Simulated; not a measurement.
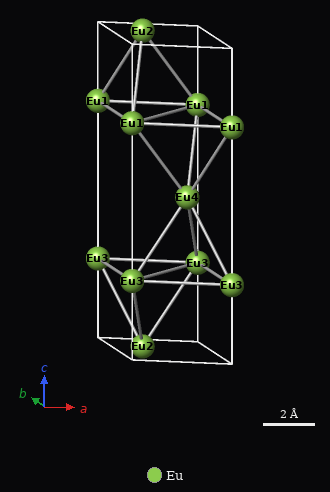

Figure 1. The structure (ball-and-stick view of the cell of the calculation, seen slightly off an axis; atoms are numbered from 1 in the order of the input). Near neighbours in the crystal (not all of them lie inside the picture): Eu has 12 Eu at 3.93 to 3.98 Å.

**Two runs on Eu**

System: Eu (P-6m2, 4 atoms in the cell).
Method of run A: DFT, PBE, PAW with the program's default frozen-core files, scalar-relativistic.

The structure derives from a Materials Project entry. Text and figures count atoms from 1; the logs count them from 0 in places.

**Input file, run A**
```yaml
crystal:
  lattice:
    - [3.983096492, 0.0, 0.0]
    - [-1.991548246, 3.4494627478, 0.0]
    - [0.0, 0.0, 12.76623735]
  atoms:
    - { symbol: Eu, position: [0.0, 0.0, 0.74977236], spin: 7.2, spin_axis: [0.0, 0.0, 1.0] }
    - { symbol: Eu, position: [0.3333333333, 0.6666666667, 0.0], spin: 7.2, spin_axis: [0.0, 0.0, 1.0] }
    - { symbol: Eu, position: [0.0, 0.0, 0.25022764], spin: 7.2, spin_axis: [0.0, 0.0, 1.0] }
    - { symbol: Eu, position: [0.6666666667, 0.3333333333, 0.5], spin: 7.2, spin_axis: [0.0, 0.0, 1.0] }
magnetization:
  noncollinear: true
kpoints:
  mp_grid: { grid: [7, 7, 2] }
scf:
  occupations: { method: fermi_dirac, width: 0.1 }
hamiltonian:
  xc: pbe
  pseudopotentials: { kind: paw }
output:
  eigenvalues: false
```

Launched with:
```bash
dft run input.yaml --threads 2 --pin off --max-ram 6144MiB --backend cpu --events-out ev --progress --plain --runs-dir out
```

Hardware: 2 threads of Arm Neoverse V1, 24 GiB of memory available, shared host.

**Output, shortened to warnings, some set-up lines, iterations and results (run A)**
```
Basis set: ecut = 420 eV, 3451 PW (Γ)
Symmetry: 12 space group operations
k-points: 16 of 98 (time reversal used)
Initial density: superposition of atomic densities (chi_scale 0.1, normalization cell)
[...]
SCF iter   1: F=—  HF=-35062.487747 eV  |F-HF|=—  |Δ(HF+E_count)|=         —  Δρ=4.48e-2 (↑4.48e-2 ↓1.90e-2)  dr2=1.13e0  dr2_m=1.57e0  M=28.876 μB ∫|m|=28.876 μB  β_m=0.30  …
SCF iter   2: F=—  HF=-35063.562603 eV  |F-HF|=—  |Δ(HF+E_count)|=    1.07e0  Δρ=2.79e-2 (↑2.79e-2 ↓1.34e-2)  dr2=3.64e-1  dr2_m=6.59e-1  M=28.925 μB ∫|m|=28.925 μB  β_m=0.47 …
SCF iter   3: F=—  HF=-35065.004108 eV  |F-HF|=—  |Δ(HF+E_count)|=    1.44e0  Δρ=1.52e-2 (↑1.52e-2 ↓4.27e-3)  dr2=2.21e-1  dr2_m=1.41e-1  M=29.225 μB ∫|m|=29.225 μB  β_m=0.70 …
SCF iter   4: F=—  HF=-35065.928128 eV  |F-HF|=—  |Δ(HF+E_count)|=   9.24e-1  Δρ=5.17e-3 (↑5.17e-3 ↓2.76e-3)  dr2=1.20e-1  dr2_m=6.76e-3  M=29.715 μB ∫|m|=29.715 μB  β_m=0.85 …
SCF iter   5: F=—  HF=-35066.061240 eV  |F-HF|=—  |Δ(HF+E_count)|=   1.33e-1  Δρ=1.02e-3 (↑1.02e-3 ↓9.21e-4)  dr2=6.76e-3  dr2_m=2.88e-4  M=29.975 μB ∫|m|=29.975 μB  β_m=0.92 …
[... 9 lines ...]
SCF iter  15: F=-35066.066820 eV  HF=-35066.066820 eV  |F-HF|=8.79e-9  |Δ(HF+E_count)|=   2.44e-8  Δρ=2.50e-6 (↑2.50e-6 ↓3.07e-7)  dr2=1.02e-8  dr2_m=2.55e-9  M=30.008 μB …
SCF 1 converged in 15 iterations: F = -35066.066820 eV  dr2 = 1.02e-8
SCF iter   1: F=—  HF=-35066.066820 eV  |F-HF|=—  |Δ(HF+E_count)|=         —  Δρ=3.47e-6  dr2=1.61e-8  dr2_m=4.84e-9  ethr=1.10e-7  |M|=3.00e1 ∫|m|=3.00e1 μB  |m|>n=0.0e0 …
SCF iter   2: F=-35066.066820 eV  HF=-35066.066820 eV  |F-HF|=3.92e-8  |Δ(HF+E_count)|=  6.84e-10  Δρ=4.66e-6  dr2=3.21e-8  dr2_m=8.72e-9  ethr=2.37e-11  |M|=3.00e1 …
SCF 2 converged in 2 iterations: F = -35066.066820 eV  dr2 = 3.21e-8
SCF converged after 2 iterations
Stability not checked: this state was not tested for a lower state beside it, because this non-collinear magnet's GGA is evaluated by the locally collinear projection, under which the energy is not smooth in the magnetisation (locally_collinear_gga; see scf.lower_state_search)
Magnetization: |M| = 30.0080 μB,  M = (+0.0000, +0.0000, +30.0080) μB
Absolute magnetization: 30.0080 μB (∫|m|, with the PAW one-centre terms)
Moment direction: held on its axis by an average over the rotations of spin about it
  site 0: m = (+0.0000, +0.0000, +7.1680) μB, |m| = 7.1680 μB  (R = 1.62 Å)
  site 1: m = (+0.0000, +0.0000, +7.1650) μB, |m| = 7.1650 μB  (R = 1.62 Å)
  site 2: m = (+0.0000, +0.0000, +7.1680) μB, |m| = 7.1680 μB  (R = 1.62 Å)
  site 3: m = (+0.0000, +0.0000, +7.1652) μB, |m| = 7.1652 μB  (R = 1.62 Å)
Free energy (F): -35066.066820 eV
Harris-Foulkes:  -35066.066820 eV  (|F-HF|=3.92e-8)
Internal energy: -35065.752484 eV  (E = F + TS)
E sigma→0 (E₀):  -35065.909652 eV
Entropy (-TS):   -0.314336 eV (-78.584 meV/atom)
Fermi energy:    8.630529 eV
--- Per-component energies (eV) ---
  E_band       = -217.564026
  E_kinetic    = 1402.048895
  E_local      = -8754.854433  (includes V_loc(G=0)·N_el)
  E_nonlocal   = 1890.016628
  E_hartree    = 3469.257683
  E_xc         = -706.492747
  E_vxc        = -808.095717  (∫ρ·V_xc dr)
  E_paw        = -25549.215940  (= ΣΔE_a)
  E_vpaw       = -885.213303  (= ΣTr[D̂ρ^β])
  E_aug_tail   = -0.000000  (compensation charges beyond the density's cutoff)
  E_ewald      = -6816.512571
  E_smearing   = -0.314336  (= −TS)
  E_closure    = -0.000000  (closes the sum)
  Σ components = -35066.066820   (vs F -35066.066820, Δ=0.00e0)
settings of this run that can trade accuracy for cost: output.eigenvalues: false. Do not mix this run's numbers with those of runs without the same settings; the input reference describes each key
```

The input of run B differs as follows (lines with − go, lines with + come):
```diff
-    - { symbol: Eu, position: [0.0, 0.0, 0.74977236], spin: 7.2, spin_axis: [0.0, 0.0, 1.0] }
-    - { symbol: Eu, position: [0.3333333333, 0.6666666667, 0.0], spin: 7.2, spin_axis: [0.0, 0.0, 1.0] }
-    - { symbol: Eu, position: [0.0, 0.0, 0.25022764], spin: 7.2, spin_axis: [0.0, 0.0, 1.0] }
-    - { symbol: Eu, position: [0.6666666667, 0.3333333333, 0.5], spin: 7.2, spin_axis: [0.0, 0.0, 1.0] }
+    - { symbol: Eu, position: [0.0, 0.0, 0.74977236], spin: 7.2, spin_axis: [0.57735027, 0.57735027, 0.57735027] }
+    - { symbol: Eu, position: [0.3333333333, 0.6666666667, 0.0], spin: 7.2, spin_axis: [0.57735027, -0.57735027, -0.57735027] }
+    - { symbol: Eu, position: [0.0, 0.0, 0.25022764], spin: 7.2, spin_axis: [-0.57735027, 0.57735027, -0.57735027] }
+    - { symbol: Eu, position: [0.6666666667, 0.3333333333, 0.5], spin: 7.2, spin_axis: [-0.57735027, -0.57735027, 0.57735027] }
```

How does run B compare with run A?

With the same functional and potentials, run B lies 3.4 meV per atom higher. The net moment of the cell goes from 30.01 to 1.42 μB. On the same kind of shared host run B took about 13 times as long.

**Output, shortened to warnings, some set-up lines, iterations and results (run B)**
```
Basis set: ecut = 420 eV, 3451 PW (Γ)
Symmetry: 6 space group operations + 6 with time reversal
k-points: 16 of 98 (time reversal used)
Initial density: superposition of atomic densities (chi_scale 0.1, normalization cell)
[...]
SCF iter   1: F=—  HF=-35058.634381 eV  |F-HF|=—  |Δ(HF+E_count)|=         —  Δρ=3.07e-1  dr2=1.04e1  dr2_m=1.14e2  ethr=3.10e-3  |M|=9.25e-3 ∫|m|=3.12e1 μB  |m|>n=0.0e0 …
SCF iter   2: F=—  HF=-35032.269601 eV  |F-HF|=—  |Δ(HF+E_count)|=    2.64e1  Δρ=4.10e-2  dr2=1.60e0  dr2_m=1.95e0  ethr=3.10e-3  |M|=8.41e-3 ∫|m|=3.06e1 μB  |m|>n=3.0e-3 …
SCF iter   3: F=—  HF=-35048.904635 eV  |F-HF|=—  |Δ(HF+E_count)|=    1.66e1  Δρ=1.13e-2  dr2=4.94e-2  dr2_m=1.41e-1  ethr=2.35e-3  |M|=2.42e-2 ∫|m|=3.01e1 μB  |m|>n=1.2e-3 …
SCF iter   4: F=—  HF=-35055.537085 eV  |F-HF|=—  |Δ(HF+E_count)|=    6.63e0  Δρ=2.24e-2  dr2=8.40e-1  dr2_m=2.67e-1  ethr=7.26e-5  |M|=2.88e-2 ∫|m|=3.02e1 μB  |m|>n=7.0e-4 …
SCF iter   5: F=—  HF=-35061.441222 eV  |F-HF|=—  |Δ(HF+E_count)|=    5.90e0  Δρ=1.33e-2  dr2=2.30e-1  dr2_m=1.23e-1  ethr=7.26e-5  |M|=5.36e-2 ∫|m|=2.97e1 μB  |m|>n=0.0e0 …
[... 33 lines ...]
SCF iter   4: F=—  HF=-35066.053299 eV  |F-HF|=—  |Δ(HF+E_count)|=   3.50e-7  Δρ=2.22e-5  dr2=7.64e-7  dr2_m=2.84e-7  ethr=8.42e-11  |M|=1.41e0 ∫|m|=3.00e1 μB  |m|>n=0.0e0 …
SCF iter   5: F=—  HF=-35066.053299 eV  |F-HF|=—  |Δ(HF+E_count)|=   5.95e-8  Δρ=1.25e-5  dr2=2.30e-8  dr2_m=1.61e-7  ethr=8.42e-11  |M|=1.41e0 ∫|m|=3.00e1 μB  |m|>n=0.0e0 …
SCF iter   6: F=—  HF=-35066.053299 eV  |F-HF|=—  |Δ(HF+E_count)|=   1.37e-7  Δρ=1.94e-5  dr2=2.09e-8  dr2_m=2.73e-7  ethr=3.38e-11  |M|=1.42e0 ∫|m|=3.00e1 μB  |m|>n=0.0e0 …
SCF iter   7: F=-35066.053299 eV  HF=-35066.053299 eV  |F-HF|=2.91e-10  |Δ(HF+E_count)|=   5.44e-8  Δρ=1.04e-5  dr2=1.75e-9  dr2_m=5.91e-8  ethr=3.07e-11  |M|=1.42e0 …
SCF 2 converged in 7 iterations: F = -35066.053299 eV  dr2 = 1.75e-9
WARN: this state was not checked for a lower one beside it: the run's test of it (scf.lower_state_search) could not run behind this SCF: none is made under non-collinear spin (noncollinear)
SCF converged after 148 iterations (141 of them on 82 bands)
Magnetization: |M| = 1.4165 μB,  M = (-0.0445, -1.4151, +0.0445) μB
Absolute magnetization: 29.9794 μB (∫|m|, with the PAW one-centre terms)
  site 0: m = (+5.0029, -0.3307, +5.0838) μB, |m| = 7.1403 μB  (R = 1.62 Å)
  site 1: m = (+5.0400, +0.2397, -5.0400) μB, |m| = 7.1317 μB  (R = 1.62 Å)
  site 2: m = (-5.0838, -0.3307, -5.0029) μB, |m| = 7.1403 μB  (R = 1.62 Å)
  site 3: m = (-5.0001, -0.9340, +5.0001) μB, |m| = 7.1326 μB  (R = 1.62 Å)
Free energy (F): -35066.053299 eV
Harris-Foulkes:  -35066.053299 eV  (|F-HF|=2.91e-10)
Internal energy: -35065.744119 eV  (E = F + TS)
E sigma→0 (E₀):  -35065.898709 eV
Entropy (-TS):   -0.309180 eV (-77.295 meV/atom)
Fermi energy:    8.629622 eV
--- Per-component energies (eV) ---
  E_band       = -216.874967
  E_kinetic    = 1401.709649
  E_local      = -8755.908311  (includes V_loc(G=0)·N_el)
  E_nonlocal   = 1890.882912
  E_hartree    = 3470.077856
  E_xc         = -706.356321
  E_vxc        = -807.907501  (∫ρ·V_xc dr)
  E_paw        = -25549.637335  (= ΣΔE_a)
  E_vpaw       = -885.803161  (= ΣTr[D̂ρ^β])
  E_aug_tail   = -0.000000  (compensation charges beyond the density's cutoff)
  E_ewald      = -6816.512571
  E_smearing   = -0.309180  (= −TS)
  E_closure    = -0.000000  (closes the sum)
  Σ components = -35066.053299   (vs F -35066.053299, Δ=0.00e0)
settings of this run that can trade accuracy for cost: output.eigenvalues: false. Do not mix this run's numbers with those of runs without the same settings; the input reference describes each key
```

**The two runs side by side**

| quantity | run A | run B |
| --- | --- | --- |
| outcome | converged | converged |
| free energy per atom (eV) | −8766.5167 | −8766.5133 |
| energy per atom, smearing taken to zero (eV) | −8766.4774 | −8766.4747 |
| net moment of the cell (μB) | 30.01 | 1.42 |
| absolute moment of the cell (μB) | 30.01 | 29.98 |
| irreducible k-points | 16 | 16 |
| plane waves at Γ | 3451 | 3451 |
| wall time (shared host) | 55 s | 12 min |

For run B: Warnings: no lower state was ruled out.
